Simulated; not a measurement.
# CdAu: one change and its effect

System: CdAu (P4mm, 2 atoms in the cell).
Method of the first run: DFT PBEsol, scalar-relativistic, plane waves, PAW, no spin polarisation.

The structure derives from an entry of the Crystallography Open Database. Text and figures count atoms from 1; the logs count them from 0 in places.

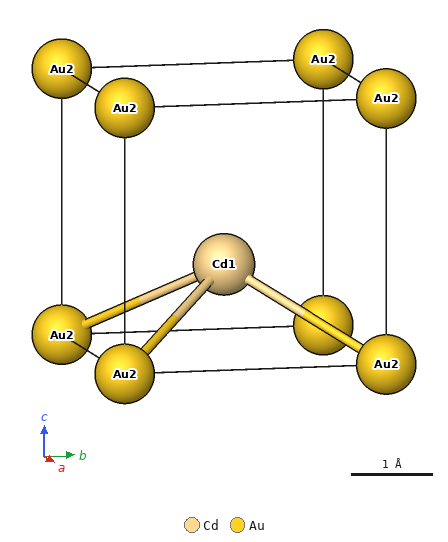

Figure 1. The structure as given in the input (ball-and-stick view of the cell of the calculation, seen slightly off an axis; atoms are numbered from 1 in the order of the input). An atom can appear more than once, as a periodic image.

Input, the first run:
```yaml
crystal:
  lattice:
    - [3.34, 0.0, 0.0]
    - [0.0, 3.34, 0.0]
    - [0.0, 0.0, 3.34]
  atoms:
    - { symbol: Cd, position: [0.5, 0.5, 0.3203592814] }
    - { symbol: Au, position: [0.0, 0.0, 0.0] }
basis:
  ecutwfc: 420
kpoints:
  mp_grid: { grid: [14, 14, 14] }
hamiltonian:
  xc: pbesol
scf:
  occupations: { method: gaussian, width: 0.15 }
output:
  forces: true
  stress: true
  eigenvalues: true
```

Launched with:
```bash
dft run input.yaml --threads 1 --pin off --max-ram 2560MiB --backend cpu --events-out ev --progress --plain --runs-dir out
```

Hardware: 1 thread of Arm Neoverse V1, 24 GiB of memory available, shared host.

Output, shortened to warnings, some set-up lines, iterations and results (the first run):
```
Basis set: ecut = 420 eV, 739 PW (Γ), exchange–correlation on 48×48×48 points (8 copies of the dense FFT grid, shifted against one another)
Symmetry: 8 space group operations
k-points: 288 of 2744 (time reversal used)
Initial density: superposition of atomic densities (neutral atoms: chi_scale 0, normalization atom), corrected by the library's trained network
[...]
SCF iter   1: F=—  HF=-21190.905518 eV  |F-HF|=—  |Δ(HF+E_count)|=         —  Δρ=6.11e-3  dr2=1.12e-2  ethr=1.77e-3  ⟨swp⟩=5.1  Hψ=26578  notcnv=0
SCF iter   2: F=—  HF=-21190.903333 eV  |F-HF|=—  |Δ(HF+E_count)|=   2.19e-3  Δρ=2.31e-3  dr2=1.63e-3  ethr=2.87e-5  ⟨swp⟩=2.6  Hψ=13335  notcnv=0
SCF iter   3: F=—  HF=-21190.902911 eV  |F-HF|=—  |Δ(HF+E_count)|=   4.22e-4  Δρ=6.61e-4  dr2=1.07e-4  ethr=4.19e-6  ⟨swp⟩=2.4  Hψ=9528  notcnv=0
SCF iter   4: F=—  HF=-21190.902904 eV  |F-HF|=—  |Δ(HF+E_count)|=   6.82e-6  Δρ=1.40e-4  dr2=8.04e-6  ethr=2.74e-7  ⟨swp⟩=2.1  Hψ=10867  notcnv=0
SCF iter   5: F=—  HF=-21190.902913 eV  |F-HF|=—  |Δ(HF+E_count)|=   8.90e-6  Δρ=4.84e-5  dr2=1.21e-6  ethr=2.06e-8  ⟨swp⟩=2.5  Hψ=11433  notcnv=0
SCF iter   6: F=—  HF=-21190.902913 eV  |F-HF|=—  |Δ(HF+E_count)|=   2.41e-7  Δρ=1.51e-5  dr2=1.00e-7  ethr=3.09e-9  ⟨swp⟩=2.4  Hψ=9744  notcnv=0
SCF iter   7: F=-21190.902913 eV  HF=-21190.902913 eV  |F-HF|=1.87e-9  |Δ(HF+E_count)|=   2.26e-8  Δρ=3.07e-6  dr2=4.27e-9  ethr=2.56e-10  ⟨swp⟩=4.9  Hψ=22564  notcnv=0
SCF 1 converged in 7 iterations: F = -21190.902913 eV  dr2 = 4.27e-9
SCF converged after 7 iterations
Free energy (F): -21190.902913 eV
Harris-Foulkes:  -21190.902913 eV  (|F-HF|=1.87e-9)
Internal energy: -21190.896894 eV  (E = F + TS)
E sigma→0 (E₀):  -21190.899903 eV
Entropy (-TS):   -0.006019 eV (-3.010 meV/atom)
Fermi energy:    17.879997 eV
--- Per-component energies (eV) ---
  E_band       = -595.189996
  E_kinetic    = 1113.457446
  E_local      = -4713.093147  (includes V_loc(G=0)·N_el)
  E_nonlocal   = 112.495291
  E_hartree    = 2146.178235
  E_xc         = -404.102205
  E_vxc        = -498.398059  (∫ρ·V_xc dr)
  E_paw        = -13578.675262  (= ΣΔE_a)
  E_vpaw       = -902.005722  (= ΣTr[D̂ρ^β])
  E_aug_tail   = 0.001389  (compensation charges beyond the density's cutoff)
  E_ewald      = -5867.810078
  E_core_change = 0.651439  (= ΣΔE_core)
  E_smearing   = -0.006019  (= −TS)
  E_closure    = 0.000000  (closes the sum)
  Σ components = -21190.902913   (vs F -21190.902913, Δ=0.00e0)
--- Forces (eV/Å), atoms counted from 1 ---
  atom   1  Cd    -0.00000000     0.00000000     2.00951979
  atom   2  Au     0.00000000     0.00000000    -2.00952070
  max |Σ_I F_I| component: 9.11e-7 eV/Å
--- Stress (GPa, compression-positive) ---
       17.014716       0.000000       0.000000
        0.000000      17.014716       0.000000
        0.000000       0.000000       2.014160
  P = ⅓ Tr σ = 12.0145 GPa (120.145 kbar)
```

The input of the second run differs as follows (lines with − go, lines with + come):
```diff
-    - { symbol: Cd, position: [0.5, 0.5, 0.3203592814] }
+    - { symbol: Cd, position: [0.3729748297, 0.3729748297, 0.5] }
```

How does the second run compare with the first run?

With the same functional and potentials, the second run lies 161.1 meV per atom higher. The pressure goes from 12.01 to 15.99 GPa. The largest force goes from 2.010 to 4.191 eV/Å. The number of SCF iterations is the same. The irreducible k-points go from 288 to 456. On the same kind of shared host the second run took about 1.5 times as long.

Output, shortened to warnings, some set-up lines, iterations and results (the second run):
```
Basis set: ecut = 420 eV, 739 PW (Γ), exchange–correlation on 48×48×48 points (8 copies of the dense FFT grid, shifted against one another)
Symmetry: 4 space group operations
k-points: 456 of 2744 (time reversal used)
Initial density: superposition of atomic densities (neutral atoms: chi_scale 0, normalization atom), corrected by the library's trained network
[...]
SCF iter   1: F=—  HF=-21190.582952 eV  |F-HF|=—  |Δ(HF+E_count)|=         —  Δρ=5.81e-3  dr2=1.05e-2  ethr=1.77e-3  ⟨swp⟩=5.2  Hψ=42276  notcnv=0
SCF iter   2: F=—  HF=-21190.581167 eV  |F-HF|=—  |Δ(HF+E_count)|=   1.79e-3  Δρ=2.22e-3  dr2=1.60e-3  ethr=2.69e-5  ⟨swp⟩=2.4  Hψ=20613  notcnv=0
SCF iter   3: F=—  HF=-21190.580742 eV  |F-HF|=—  |Δ(HF+E_count)|=   4.25e-4  Δρ=6.35e-4  dr2=1.14e-4  ethr=4.11e-6  ⟨swp⟩=2.3  Hψ=15308  notcnv=0
SCF iter   4: F=—  HF=-21190.580733 eV  |F-HF|=—  |Δ(HF+E_count)|=   9.32e-6  Δρ=1.55e-4  dr2=1.08e-5  ethr=2.94e-7  ⟨swp⟩=2.3  Hψ=17133  notcnv=0
SCF iter   5: F=—  HF=-21190.580751 eV  |F-HF|=—  |Δ(HF+E_count)|=   1.79e-5  Δρ=5.49e-5  dr2=1.52e-6  ethr=2.78e-8  ⟨swp⟩=2.4  Hψ=17316  notcnv=0
SCF iter   6: F=—  HF=-21190.580751 eV  |F-HF|=—  |Δ(HF+E_count)|=   2.48e-7  Δρ=1.64e-5  dr2=1.20e-7  ethr=3.90e-9  ⟨swp⟩=2.5  Hψ=16509  notcnv=0
SCF iter   7: F=-21190.580751 eV  HF=-21190.580751 eV  |F-HF|=1.74e-9  |Δ(HF+E_count)|=   2.22e-8  Δρ=3.78e-6  dr2=5.16e-9  ethr=2.56e-10  ⟨swp⟩=5.0  Hψ=35663  notcnv=0
SCF 1 converged in 7 iterations: F = -21190.580751 eV  dr2 = 5.16e-9
SCF converged after 7 iterations
Free energy (F): -21190.580751 eV
Harris-Foulkes:  -21190.580751 eV  (|F-HF|=1.74e-9)
Internal energy: -21190.574883 eV  (E = F + TS)
E sigma→0 (E₀):  -21190.577817 eV
Entropy (-TS):   -0.005868 eV (-2.934 meV/atom)
Fermi energy:    17.935331 eV
--- Per-component energies (eV) ---
  E_band       = -595.644388
  E_kinetic    = 1114.338519
  E_local      = -4737.984826  (includes V_loc(G=0)·N_el)
  E_nonlocal   = 112.774152
  E_hartree    = 2158.136449
  E_xc         = -404.257656
  E_vxc        = -498.601906  (∫ρ·V_xc dr)
  E_paw        = -13578.970900  (= ΣΔE_a)
  E_vpaw       = -902.442709  (= ΣTr[D̂ρ^β])
  E_aug_tail   = 0.001403  (compensation charges beyond the density's cutoff)
  E_ewald      = -5855.263461
  E_core_change = 0.651439  (= ΣΔE_core)
  E_smearing   = -0.005868  (= −TS)
  E_closure    = -0.000000  (closes the sum)
  Σ components = -21190.580751   (vs F -21190.580751, Δ=0.00e0)
--- Forces (eV/Å), atoms counted from 1 ---
  atom   1  Cd     2.96379064     2.96379064     0.00000000
  atom   2  Au    -2.96377295    -2.96377295     0.00000000
  max |Σ_I F_I| component: 1.77e-5 eV/Å
--- Stress (GPa, compression-positive) ---
       11.399360      14.506720       0.000000
       14.506720      11.399360       0.000000
        0.000000       0.000000      25.177778
  P = ⅓ Tr σ = 15.9922 GPa (159.922 kbar)
```

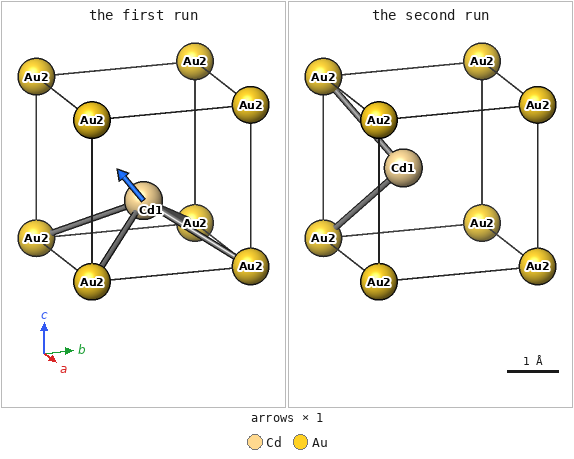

Figure 2. The two input geometries at one scale (ball-and-stick view of the cell of the calculation, seen slightly off an axis). The blue arrows on the first give the shifts of the atoms relative to the cell, at true length. The largest move is that of Cd1, 0.85 Å. Au stays in place. The cell doesn't change. Among the contacts that change: Cd1–Au2 3.276 → 2.427 Å.

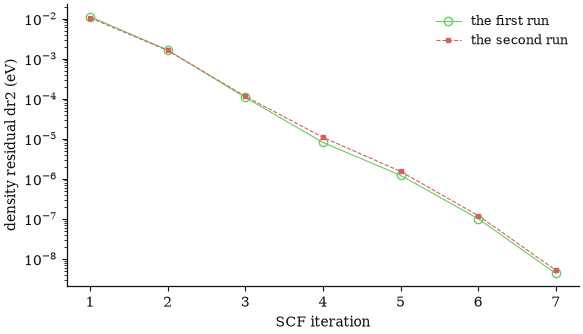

Figure 3. Convergence of the two runs: density residual dr2 against the SCF iteration. The first run takes 7 iterations in all, and the second run takes 7.

The two runs side by side:

```tsv
quantity	the first run	the second run
outcome	converged	converged
free energy per atom (eV)	−10595.4515	−10595.2904
energy per atom, smearing taken to zero (eV)	−10595.4500	−10595.2889
gap on the mesh (eV)	0.00	0.00
pressure (GPa)	12.01	15.99
largest force (eV/Å)	2.010	4.191
SCF iterations	7	7
irreducible k-points	288	456
plane waves at Γ	739	739
wall time (shared host)	21 s	32 s
```

For both runs: Spin–orbit coupling is left out, which matters for Au.
